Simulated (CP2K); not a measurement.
System: rocksalt KBr, space group Fm-3m (No. 225), 2 atoms in the primitive cell. The cell is scaled uniformly. Computed with CP2K: LDA, GTH_POTENTIALS Br GTH-PADE-q7, K GTH-PADE-q9; DZVP-MOLOPT-PBE-GTH basis, no spin polarisation, no spin-orbit coupling, 7×7×7 k mesh, Fermi-Dirac smearing of 0.026 eV.

At 35.94 Å³/atom the lowest conduction level lies 4.01 eV (Γ) above the valence top at Γ.

Question: How does this level move from 33.78 Å³/atom to 37.37 Å³/atom?

Answer: Γ falls by 0.28 eV. A straight line against ln V has a slope of −2.7 eV at Γ.

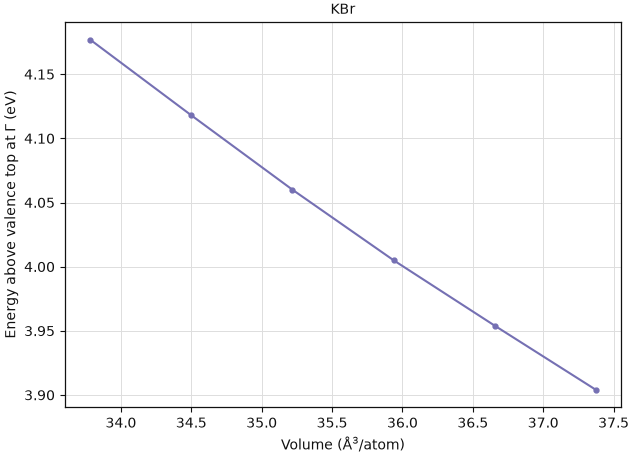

Lowest conduction level at Γ, counted from the valence-band top at Γ.

| volume | Γ (eV) |
| --- | --- |
| 33.78 Å³/atom | 4.18 |
| 34.50 Å³/atom | 4.12 |
| 35.22 Å³/atom | 4.06 |
| 35.94 Å³/atom | 4.01 |
| 36.66 Å³/atom | 3.95 |
| 37.37 Å³/atom | 3.90 |

The basis of atomic orbitals isn't converged, which shifts gaps and empty levels. Spin-orbit coupling is left out, which matters for Br. LDA, GGA and most meta-GGA functionals understate gaps.

Time and hardware: 6 timed runs behind this (LDA single point; inputs of 2 atoms) needed 11 to 14 s of wall time each (median 14 s), on 2 threads of Arm Neoverse V1. Launch command: `OMP_NUM_THREADS=2 cp2k.psmp -i kbr_eos.inp -o kbr_eos.out`. The hosts were shared, so the times are rough.
